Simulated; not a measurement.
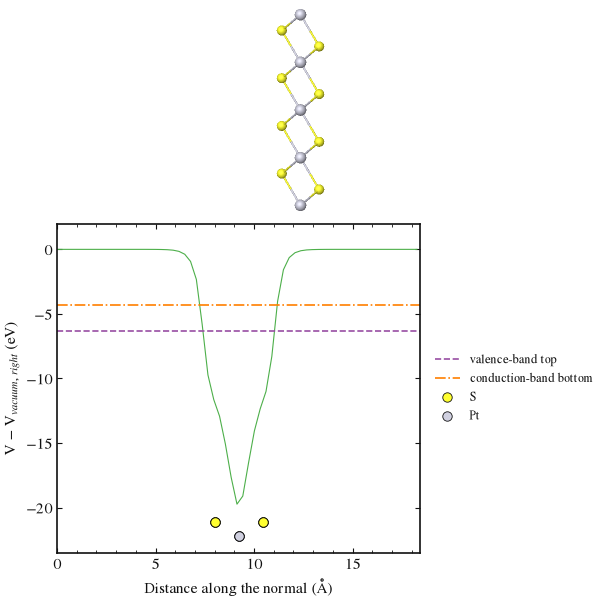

Plane-averaged electrostatic potential energy of an electron across the slab; circles at the bottom mark the heights of the atoms (positions after relaxation). The structure is drawn too.

The material is a (001) slab cut from PtS2 (P-3m1), ended by S planes, 12 atoms in the cell.

Computed with an electronic-structure code: DFT PBE+D3(BJ), scalar-relativistic, plane waves, PAW, no spin polarisation, 3×3×1 k mesh, 420 eV cutoff, Gaussian smearing of 0.05 eV.

**What are the ionisation potential and the electron affinity of the slab?**

From the vacuum level at the right face the ionisation potential is 6.35 eV and the electron affinity 4.32 eV; the left face gives the same. The slab's gap, their difference before rounding, is 2.03 eV. The two vacuum levels agree, so the slab has no net dipole along its normal.

**How thick are slab and vacuum?**

The outermost atoms are 2.4 Å apart, which leaves 16.0 Å of vacuum in a cell 18.4 Å high.

Spin-orbit coupling is left out, which matters for Pt.

Timing: a run of the PBE+D3(BJ) relaxation behind this (12 atoms in its input) needed 19 s of wall time on 2 threads of Intel Xeon Platinum 8488C (Sapphire Rapids), with a peak memory of 1.1 GiB. The host was shared with other jobs. The program was a development build.
